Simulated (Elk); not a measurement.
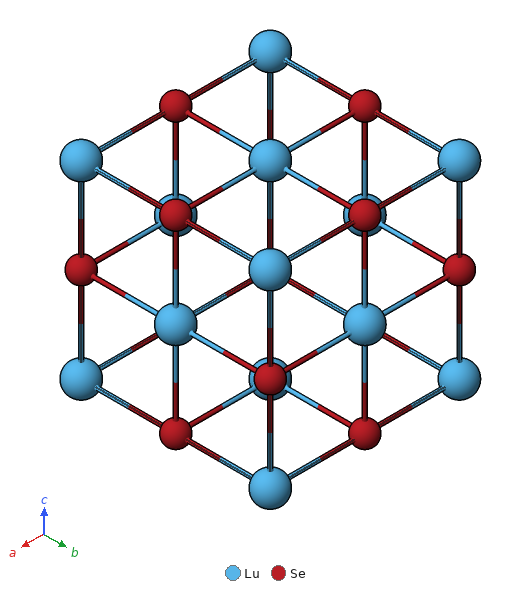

Crystal structure, ball-and-stick style, seen along [111]. The frame is the conventional unit cell; atoms at its boundary are shown with their periodic copies.

Cell dimensions are a = 5.595 Å, b = 5.595 Å, c = 5.595 Å, α = 90.00°, β = 90.00°, γ = 90.00°.

The composition is LuSe.

### What lattice type does the structure have?

Face-centred cubic.

### What is Se bonded to?

Six Lu in an octahedral arrangement at about 2.8 Å.

### Describe the connectivity.

The bonds build a three-dimensional framework.

The starting point was a structure listed in the Materials Project. Earlier steps of the study may have refined or changed the cell and positions. It was run through Elk as a DFT input.

The Elk run behind this (2 atoms in its input) took 26 s of wall time on one thread (processor not recorded).
